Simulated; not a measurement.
Si: nudged elastic band (part 3 of 3)

Continued. System: Si (defect cell, 33 atoms in the cell). Method: DFT PBE, scalar-relativistic, plane waves, PAW, no spin polarisation; cutoff 420 eV, 2×2×2 k-mesh, Gaussian smearing of 0.02 eV. The structure derives from a Materials Project entry. It belongs to a series of runs on one base structure; here: climbing-image band for the jump of Si by 3.14 A.

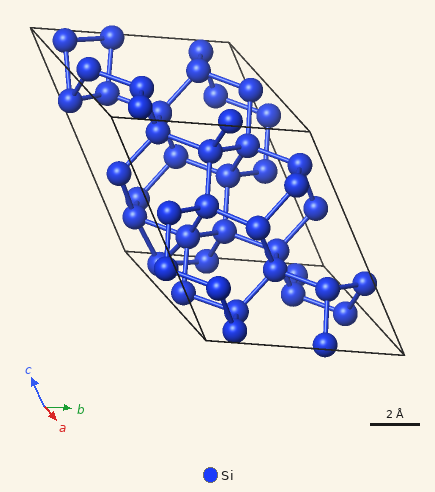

Figure 1. The starting structure (ball-and-stick view of the cell of the calculation, seen at an oblique angle).

## The last band as extended XYZ (Å, eV, eV/Å)
```
33
Lattice="0.0000 -6.6706 6.3650 -0.0000 6.6706 6.3650 -7.7026 -0.0000 -6.3650" Properties=species:S:1:pos:R:3:forces:R:3 image=0 energy=-20977.98927
Si   -5.7753   -1.0900    0.3993    0.0012  -0.0037  -0.0013
Si   -1.9272   -1.0898    6.7638   -0.0026  -0.0030   0.0017
Si   -3.8468    2.2093    0.4059   -0.0002  -0.0018  -0.0013
Si   -3.8548    2.2094    6.7708    0.0001  -0.0024  -0.0015
Si   -5.7320   -1.1579    6.7492   -0.0018  -0.0028  -0.0087
Si    0.0000   -4.3652    6.7538    0.0002   0.0007  -0.0028
Si    0.0003    2.2083    6.7684   -0.0016   0.0000   0.0023
Si   -1.9689   -1.1547    0.3846   -0.0065  -0.0162  -0.0085
Si   -3.8989   -2.2564    3.5905   -0.0001   0.0008  -0.0030
Si    0.0000   -2.1508    9.9743   -0.0002   0.0038   0.0019
Si   -1.9217    1.1116    3.5697    0.0021   0.0066   0.0016
Si   -1.9236    1.1168    9.9549    0.0007  -0.0006   0.0007
Si   -3.8023    4.4139    3.5915    0.0032  -0.0013  -0.0031
Si   -5.7798    1.1122   -2.7951    0.0012  -0.0001  -0.0002
Si   -5.7788    1.1168    3.5908    0.0019   0.0006   0.0010
Si   -0.0002   -2.2396    3.5610    0.0063  -0.0010  -0.0002
Si   -5.7751   -1.0921    2.7853    0.0004  -0.0006   0.0011
Si   -1.9272   -1.0921    9.1497    0.0005  -0.0015   0.0007
Si   -3.8473    2.2095    2.7791   -0.0021  -0.0021   0.0031
Si   -3.8545   -4.4612    2.7788    0.0014   0.0008   0.0041
Si   -5.7367   -1.1534   -3.5682   -0.0010   0.0001   0.0000
Si    0.0009    2.2983    2.7915   -0.0068  -0.0008   0.0041
Si    0.0002    2.2095    9.1456    0.0007  -0.0012   0.0005
Si   -1.9637   -1.1523    2.7952   -0.0056   0.0028   0.0036
Si   -3.7975   -2.2589    5.9538    0.0066   0.0001  -0.0007
Si   -0.0009    4.4288    5.9859    0.0079   0.0053  -0.0006
Si   -1.9246    1.1181    5.9571    0.0001   0.0014  -0.0015
Si   -1.9220    1.1117   -0.3876    0.0044   0.0100  -0.0005
Si   -3.9043   -2.2585   -0.4103    0.0017   0.0056   0.0031
Si   -5.7774    1.1178   -0.4074    0.0000   0.0042  -0.0020
Si   -5.7800    1.1118    5.9790   -0.0035  -0.0006  -0.0051
Si   -0.0001   -2.1447    5.9362    0.0001   0.0029   0.0000
Si    0.0054    0.0187    1.5679   -0.0088  -0.0062   0.0112
33
Lattice="0.0000 -6.6706 6.3650 -0.0000 6.6706 6.3650 -7.7026 -0.0000 -6.3650" Properties=species:S:1:pos:R:3:forces:R:3 image=1 energy=-20977.82225
Si   -5.7807   -1.0809    0.4287   -0.0024   0.0216  -0.0106
Si   -1.9235   -1.0795    6.7933    0.0018   0.0258  -0.0132
Si   -3.8599    2.2087    0.4338    0.0307  -0.0232  -0.0112
Si   -3.8437    2.2077    6.7993   -0.0352  -0.0260  -0.0122
Si   -5.6442   -1.2223    6.7480    0.0276  -0.0397  -0.0635
Si    0.0034   -4.2608    6.7542    0.0108   0.0672  -0.0401
Si    0.0003    2.1911    6.8022    0.0007   0.0299  -0.0282
Si   -2.0582   -1.2175    0.3811   -0.0283  -0.0228  -0.0685
Si   -3.8432   -2.2328    3.5741    0.0078  -0.0040  -0.0171
Si    0.0002   -2.2139    9.9670    0.0005   0.0111  -0.0039
Si   -1.9221    1.1147    3.5703    0.0029  -0.0051  -0.0033
Si   -1.9198    1.1063    9.9478    0.0166  -0.0048  -0.0007
Si   -3.8597    4.4376    3.5756   -0.0108  -0.0038  -0.0152
Si   -5.7793    1.1143   -2.7943   -0.0029  -0.0021  -0.0026
Si   -5.7820    1.1065    3.5832   -0.0169  -0.0024   0.0013
Si    0.0002   -2.2073    3.5431    0.0009   0.0075  -0.0090
Si   -5.7764   -1.1196    2.8158   -0.0009  -0.0059  -0.0132
Si   -1.9264   -1.1189    9.1814    0.0004  -0.0029  -0.0116
Si   -3.8539    2.2198    2.8052   -0.0039  -0.0007  -0.0055
Si   -3.8487   -4.4512    2.8056    0.0022  -0.0017  -0.0042
Si   -5.7690   -1.1127   -3.5963   -0.0031  -0.0039  -0.0432
Si    0.0017    2.2361    2.7801    0.0033   0.0030  -0.0225
Si    0.0009    2.2202    9.1756    0.0018   0.0049  -0.0260
Si   -1.9331   -1.1111    2.7684    0.0033   0.0006  -0.0418
Si   -3.7342   -2.2868    5.9282    0.0382  -0.0237  -0.0187
Si    0.0000    4.4027    5.9649    0.0009   0.0760   0.0163
Si   -1.9281    1.1239    5.9596    0.0004   0.0046  -0.0061
Si   -1.9372    1.1260   -0.4143    0.0734  -0.0661   0.0227
Si   -3.9699   -2.2877   -0.4354   -0.0459  -0.0283  -0.0185
Si   -5.7742    1.1241   -0.4057    0.0003   0.0075  -0.0077
Si   -5.7639    1.1268    5.9502   -0.0777  -0.0549   0.0237
Si   -0.0014   -2.0776    5.9077   -0.0048   0.0442  -0.0175
Si    0.0032    0.0164    0.7843    0.0085   0.0180   0.4720
33
Lattice="0.0000 -6.6706 6.3650 -0.0000 6.6706 6.3650 -7.7026 -0.0000 -6.3650" Properties=species:S:1:pos:R:3:forces:R:3 image=2 energy=-20977.59381
Si   -5.7774   -1.1005    0.4189    0.0003   0.0023  -0.0014
Si   -1.9251   -1.1006    6.7840   -0.0003   0.0023  -0.0014
Si   -3.9040    2.2474    0.4264   -0.0012  -0.0016  -0.0008
Si   -3.7986    2.2474    6.7914    0.0012  -0.0015  -0.0008
Si   -5.6847   -1.1684    6.8263    0.0021  -0.0013   0.0018
Si    0.0000   -4.3341    6.7947   -0.0001   0.0025   0.0010
Si    0.0000    2.1297    6.8107    0.0000  -0.0002  -0.0037
Si   -2.0178   -1.1684    0.4612   -0.0026  -0.0015   0.0019
Si   -3.8531   -2.2291    3.5836    0.0004  -0.0011   0.0035
Si    0.0000   -2.2316    9.9557    0.0000  -0.0018   0.0028
Si   -1.9238    1.1162    3.5594    0.0026   0.0005   0.0040
Si   -1.9435    1.1142    9.9293   -0.0016   0.0013   0.0014
Si   -3.8494    4.4416    3.5836   -0.0004  -0.0011   0.0035
Si   -5.7788    1.1163   -2.8056   -0.0026   0.0005   0.0040
Si   -5.7591    1.1142    3.5643    0.0016   0.0013   0.0015
Si    0.0000   -2.2090    3.5481    0.0000   0.0032   0.0045
Si   -5.7788   -1.1162    2.8056   -0.0026  -0.0005  -0.0040
Si   -1.9238   -1.1163    9.1706    0.0026  -0.0005  -0.0040
Si   -3.8494    2.2291    2.7814   -0.0004   0.0011  -0.0035
Si   -3.8531   -4.4416    2.7814    0.0004   0.0011  -0.0035
Si   -5.7591   -1.1142   -3.5643    0.0016  -0.0013  -0.0014
Si    0.0000    2.2316    2.7744    0.0000   0.0018  -0.0028
Si    0.0000    2.2090    9.1819    0.0000  -0.0032  -0.0045
Si   -1.9435   -1.1142    2.8008   -0.0016  -0.0013  -0.0015
Si   -3.7985   -2.2474    5.9386    0.0012   0.0016   0.0008
Si    0.0000    4.3341    5.9353    0.0001  -0.0025  -0.0010
Si   -1.9251    1.1005    5.9461   -0.0003  -0.0023   0.0014
Si   -2.0178    1.1684   -0.4612   -0.0021   0.0013  -0.0018
Si   -3.9040   -2.2474   -0.4264   -0.0012   0.0015   0.0008
Si   -5.7774    1.1006   -0.4189    0.0003  -0.0023   0.0014
Si   -5.6848    1.1684    5.9038    0.0026   0.0015  -0.0019
Si    0.0000   -2.1297    5.9193    0.0000   0.0002   0.0037
Si    0.0000    0.0000    0.0000    0.0000   0.0000   0.0000
33
Lattice="0.0000 -6.6706 6.3650 -0.0000 6.6706 6.3650 -7.7026 -0.0000 -6.3650" Properties=species:S:1:pos:R:3:forces:R:3 image=3 energy=-20977.82225
Si   -5.7744   -1.1239    0.4054   -0.0004  -0.0046   0.0061
Si   -1.9283   -1.1241    6.7708   -0.0003  -0.0075   0.0077
Si   -3.9683    2.2868    0.4368   -0.0382   0.0237   0.0187
Si   -3.7326    2.2877    6.8005    0.0459   0.0283   0.0185
Si   -5.7654   -1.1260    6.7794   -0.0734   0.0661  -0.0227
Si    0.0000   -4.4027    6.7651   -0.0009  -0.0760  -0.0163
Si    0.0014    2.0776    6.8223    0.0048  -0.0442   0.0175
Si   -1.9386   -1.1268    0.4148    0.0777   0.0549  -0.0237
Si   -3.8487   -2.2198    3.5598    0.0039   0.0007   0.0055
Si   -0.0017   -2.2361    9.9499   -0.0033  -0.0030   0.0225
Si   -1.9261    1.1196    3.5492    0.0009   0.0059   0.0132
Si   -1.9336    1.1127    9.9613    0.0031   0.0039   0.0432
Si   -3.8538    4.4512    3.5594   -0.0022   0.0017   0.0042
Si   -5.7762    1.1189   -2.8164   -0.0004   0.0029   0.0116
Si   -5.7695    1.1111    3.5966   -0.0033  -0.0006   0.0418
Si   -0.0009   -2.2202    3.5545   -0.0018  -0.0049   0.0260
Si   -5.7805   -1.1147    2.7947   -0.0029   0.0051   0.0033
Si   -1.9233   -1.1143    9.1593    0.0029   0.0021   0.0026
Si   -3.8594    2.2328    2.7909   -0.0078   0.0040   0.0171
Si   -3.8428   -4.4376    2.7895    0.0108   0.0038   0.0152
Si   -5.7828   -1.1063   -3.5828   -0.0166   0.0048   0.0007
Si   -0.0002    2.2139    2.7631   -0.0005  -0.0111   0.0039
Si   -0.0002    2.2073    9.1869   -0.0009  -0.0075   0.0090
Si   -1.9206   -1.1065    2.7818    0.0169   0.0024  -0.0013
Si   -3.8426   -2.2087    5.9313   -0.0307   0.0232   0.0112
Si   -0.0034    4.2608    5.9758   -0.0108  -0.0672   0.0401
Si   -1.9219    1.0809    5.9363    0.0024  -0.0216   0.0106
Si   -2.0584    1.2223   -0.3830   -0.0276   0.0397   0.0635
Si   -3.8589   -2.2077   -0.4342    0.0352   0.0260   0.0122
Si   -5.7791    1.0795   -0.4283   -0.0018  -0.0258   0.0132
Si   -5.6444    1.2175    5.9839    0.0283   0.0228   0.0685
Si   -0.0003   -2.1911    5.9278   -0.0007  -0.0299   0.0282
Si   -0.0032   -0.0164   -0.7843   -0.0085  -0.0180  -0.4720
33
Lattice="0.0000 -6.6706 6.3650 -0.0000 6.6706 6.3650 -7.7026 -0.0000 -6.3650" Properties=species:S:1:pos:R:3:forces:R:3 image=4 energy=-20977.98927
Si   -5.7780   -1.1181    0.4079   -0.0001  -0.0014   0.0015
Si   -1.9252   -1.1178    6.7724    0.0000  -0.0042   0.0020
Si   -3.9051    2.2589    0.4112   -0.0066  -0.0001   0.0007
Si   -3.7982    2.2585    6.7754   -0.0017  -0.0056  -0.0031
Si   -5.7805   -1.1117    6.7526   -0.0044  -0.0100   0.0005
Si    0.0009   -4.4288    6.7442   -0.0079  -0.0053   0.0006
Si    0.0001    2.1447    6.7939   -0.0001  -0.0029   0.0000
Si   -1.9225   -1.1118    0.3860    0.0035   0.0006   0.0051
Si   -3.8552   -2.2095    3.5859    0.0021   0.0022  -0.0031
Si   -0.0009   -2.2983    9.9386    0.0068   0.0008  -0.0042
Si   -1.9274    1.0921    3.5798   -0.0004   0.0006  -0.0011
Si   -1.9659    1.1534    9.9332    0.0010  -0.0001   0.0000
Si   -3.8481    4.4612    3.5862   -0.0014  -0.0008  -0.0041
Si   -5.7754    1.0921   -2.7847   -0.0005   0.0015  -0.0007
Si   -5.7388    1.1523    3.5698    0.0056  -0.0028  -0.0036
Si   -0.0002   -2.2095    3.5845   -0.0007   0.0012  -0.0005
Si   -5.7808   -1.1116    2.7954   -0.0021  -0.0066  -0.0016
Si   -1.9227   -1.1122    9.1601   -0.0012   0.0001   0.0002
Si   -3.8036    2.2564    2.7745    0.0001  -0.0008   0.0030
Si   -3.9003   -4.4139    2.7735   -0.0032   0.0013   0.0031
Si   -5.7790   -1.1168   -3.5899   -0.0007   0.0006  -0.0007
Si    0.0000    2.1508    2.7558    0.0002  -0.0038  -0.0019
Si    0.0002    2.2396    9.1691   -0.0063   0.0010   0.0002
Si   -1.9237   -1.1168    2.7743   -0.0019  -0.0006  -0.0010
Si   -3.8558   -2.2093    5.9591    0.0002   0.0018   0.0013
Si    0.0000    4.3652    5.9763   -0.0002  -0.0007   0.0028
Si   -1.9272    1.0900    5.9657   -0.0012   0.0037   0.0013
Si   -1.9706    1.1579   -0.3842    0.0018   0.0028   0.0087
Si   -3.8477   -2.2094   -0.4058   -0.0001   0.0024   0.0015
Si   -5.7754    1.0898   -0.3988    0.0026   0.0030  -0.0017
Si   -5.7337    1.1547    5.9804    0.0065   0.0162   0.0085
Si   -0.0003   -2.2083    5.9616    0.0016   0.0000  -0.0023
Si   -0.0054   -0.0187   -1.5679    0.0088   0.0062  -0.0112
```

A run of the PBE path search behind this (33 atoms in its input) took 2.2 min of wall time on 4 threads of Arm Neoverse V2, with a peak memory of 2.3 GiB. The command was `dft run input.yaml --threads 4 --pin off --max-ram 8192MiB --backend cpu --events-out ev --progress --plain --runs-dir out`. The host was shared with other jobs. The program was a development build.
